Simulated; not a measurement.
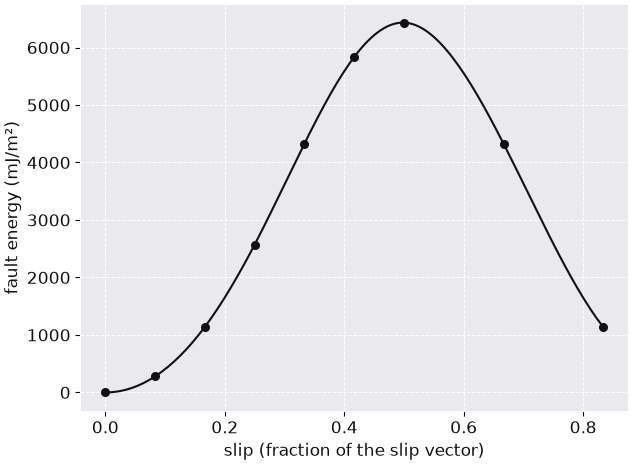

The figure shows the fault energy against slip for TiAl, space group P4/mmm (No. 123).

Starting cell:
```yaml
crystal:
  lattice:
    - [-2.82209, 0.00000, 0.00000]
    - [0.00000, -2.82209, 0.00000]
    - [0.00000, 0.00000, 12.23030]
  atoms:
    - { symbol: Ti, position: [0.00000, 0.00000, 0.91665] }
    - { symbol: Ti, position: [0.00000, 0.00000, 0.24998] }
    - { symbol: Ti, position: [0.00000, 0.00000, 0.58332] }
    - { symbol: Al, position: [0.50000, 0.50000, 0.08332] }
    - { symbol: Al, position: [0.50000, 0.50000, 0.41665] }
    - { symbol: Al, position: [0.50000, 0.50000, 0.74998] }
```

How it was computed, with an electronic-structure code: rigid slide of a crystal across a plane by tilting cell vector c, one fault a cell, unrelaxed, by plane-wave density functional theory with PAW datasets, free energies less that of the undisturbed cell; scalar-relativistic. Level: PBE, no spin polarisation.

- wave cutoff: 420 eV
- k mesh: 21×21×5
- occupations: Gaussian
- smearing width: 0.15 eV
- k shift: (0, 0, 0) (mesh steps)
- start: relaxed
- height of the cut: 0 (fraction of cell vector c)
- slip vector: (1, -1) (multiples of cell vectors a and b)

The points at slip 0.6667 and 0.8333 follow from computed ones by symmetry.

From this curve and the settings, what does the calculation give for the shear traction at the same points?

The shear traction goes from 0 GPa at slip 0.0000 to −35 GPa at 0.8333, not monotonically, with a high of 53 GPa at 0.3333 and a low of −53 GPa at 0.6667.

```
slip (fraction of the slip vector)  shear traction (GPa)
                            0.0000                     0
                            0.0833                    17
                            0.1667                    35
                            0.2500                    50
                            0.3333                    53
                            0.4167                    34
                            0.5000                     0
                            0.6667                   -53
                            0.8333                   -35
```

Time and hardware: 7 of the runs behind this (PBE single point; inputs of 6 atoms) took 21 to 90 s of wall time each (median 77 s), on 2 threads of Arm Neoverse V1. Launch command: `dft run input.yaml --threads 2 --pin off --max-ram 5120MiB --backend cpu --events-out ev --progress --plain --runs-dir out`. The hosts were shared, so the times are rough. The program was a development build.
